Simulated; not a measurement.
System: FeCo₃, space group Pm-3m (No. 221).

Starting cell:
```
CELL_PARAMETERS angstrom
3.53570 0.00000 0.00000
0.00000 3.53570 0.00000
0.00000 0.00000 3.53570
ATOMIC_POSITIONS crystal
Fe 0.00000 0.00000 0.00000
Co 0.50000 0.50000 0.00000
Co 0.50000 0.00000 0.50000
Co 0.00000 0.50000 0.50000
```

How it was computed, with an electronic-structure code: volume and cell lengths of one structure relaxed by several density functionals; plane waves with PAW datasets, Γ-centred k mesh. All runs: collinear spin. The state reached is ferromagnetic.

```tsv
setting	value
occupations	Gaussian
smearing width	0.1 eV
```

The space group named is that of the starting cell.

Describe the result: the volume by functional. The cases: PBEsol; PBE; PBE+D3(BJ).

PBEsol gives 10.606 Å³/atom, PBE+D3(BJ) 10.808 Å³/atom and PBE 11.138 Å³/atom.

```
functional  volume (Å³/atom)
    PBEsol            10.606
       PBE            11.138
PBE+D3(BJ)            10.808
```

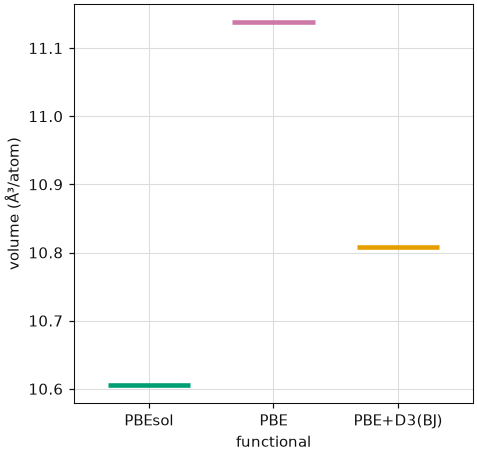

Timing: 3 of the runs behind this (inputs of 4 atoms) took 63 s to 1.9 min of wall time each, on one thread of Intel Xeon Platinum 8488C (Sapphire Rapids). The hosts were shared, and the program was a development build.
